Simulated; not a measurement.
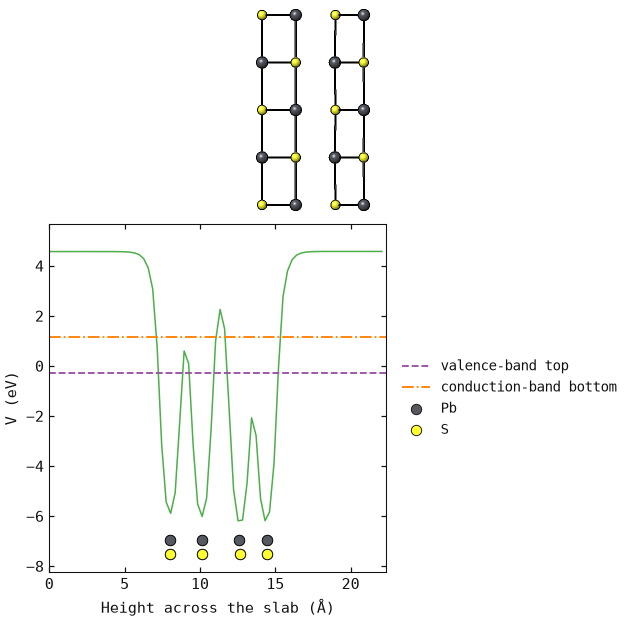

Plane-averaged electrostatic potential energy of an electron across the slab; circles at the bottom mark the heights of the atoms (positions after relaxation). The structure is drawn too.

System: a (110) slab cut from PbS (Fm-3m), ended by PbS planes, 16 atoms in the cell; a = 8.50 Å, b = 6.01 Å, c = 22.37 Å, α = 90.00°, β = 90.00°, γ = 90.00°.

Computed with an electronic-structure code: DFT PBE, scalar-relativistic, plane waves, PAW, no spin polarisation, 2×3×1 k mesh, Gaussian smearing of 0.05 eV.

What are the ionisation potential and the electron affinity of the slab?

Answer. From the vacuum level at the right face the ionisation potential is 4.85 eV and the electron affinity 3.42 eV; the left face gives the same. The slab's gap, their difference before rounding, is 1.43 eV. The two vacuum levels nearly agree, so the slab has next to no dipole along its normal.

How thick are slab and vacuum?

Answer. The outermost atoms are 6.4 Å apart, which leaves 15.9 Å of vacuum in a cell 22.4 Å high.

Spin-orbit coupling is left out, which matters for Pb.

Timing: the PBE relaxation behind this (16 atoms in its input) needed 67 s of wall time on 4 threads of Arm Neoverse V2, with a peak memory of 1.9 GiB. Command: `dft run input.yaml --threads 4 --pin off --max-ram 12288MiB --backend cpu --events-out ev --progress --plain --runs-dir out`. The host was shared with other jobs. The program was a development build.
